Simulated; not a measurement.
Ti3Al

```
Ti Al
1.0
     6.46072    0.00000    0.00000
     0.00000    6.46072    0.00000
     0.00000    0.00000    6.46072
Ti Al
12 4
Direct
  0.75000 0.25000 0.25000
  0.25000 0.75000 0.25000
  0.25000 0.25000 0.75000
  0.75000 0.75000 0.75000
  0.25000 0.25000 0.25000
  0.75000 0.75000 0.25000
  0.75000 0.25000 0.75000
  0.25000 0.75000 0.75000
  0.00000 0.00000 0.00000
  0.50000 0.50000 0.00000
  0.50000 0.00000 0.50000
  0.00000 0.50000 0.50000
  0.50000 0.00000 0.00000
  0.00000 0.50000 0.00000
  0.00000 0.00000 0.50000
  0.50000 0.50000 0.50000
```

Space group Fm-3m; a structure from a database of computed crystals, not necessarily the ambient phase; spin-polarised.

The calculation used an electronic-structure code, DFT r2SCAN, scalar-relativistic, plane waves, PAW.

Q: Predict the valence pseudo-density, electron localisation function and spin density between the atoms.

A: Ti–Ti (2.80 Å): ρ is about 0.2 e/Å³ halfway; the ELF is about 0.25 at the midpoint; no localised pair shows between them.
Ti–Al (2.80 Å): ρ at the midpoint is about 0.2 e/Å³; the ELF is about 0.30 at the midpoint.
The spin density sits on Ti: +1.4 μB (×4) in one cell of 16 atoms, with smaller moments on other sites: Ti (up to +0.29 μB) and Al (up to −0.06 μB): parallel moments (a ferromagnetic arrangement) in this solution. The cell of the calculation (4 atoms) carries 2.5 μB of net spin moment.

Q: Does the calculation give a band gap?

A: It has no gap at the Fermi level at this level of theory.

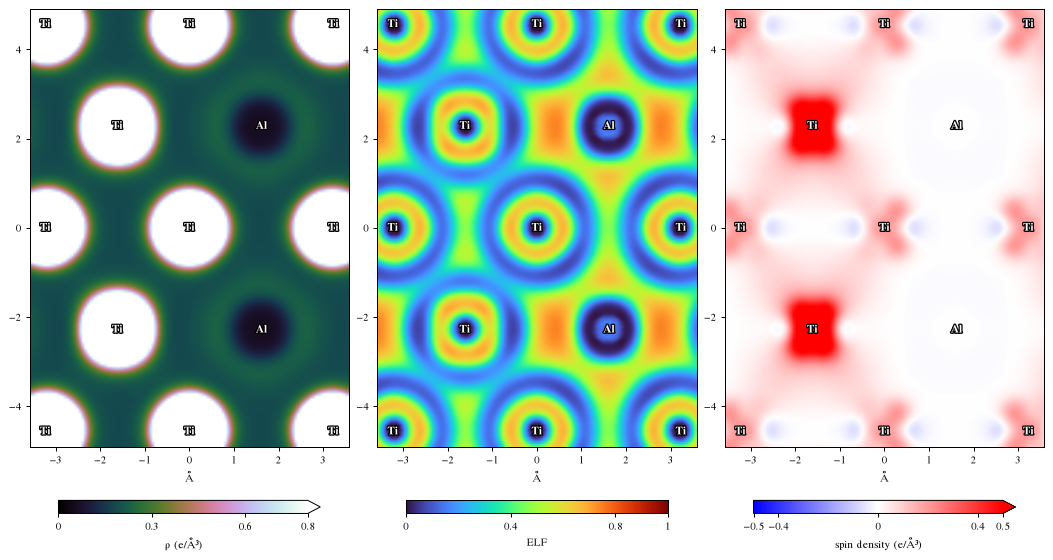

Computed valence pseudo-density, electron localisation function and spin density on the (011) plane of the conventional cell, in this order. 

Core electrons are frozen (PAW), and the valence fields are smoothed inside the atomic spheres.

Time and hardware: the r2SCAN single point behind this (4 atoms in its input) took 15 s (wall time) on 2 threads of Intel Xeon Platinum 8488C (Sapphire Rapids), with a peak memory of 0.75 GiB. Command: `dft run input.yaml --threads 2 --pin off --max-ram 5120MiB --backend cpu --events-out ev --progress --plain --runs-dir out`. The host was shared, so the time is rough. The program was a development build.
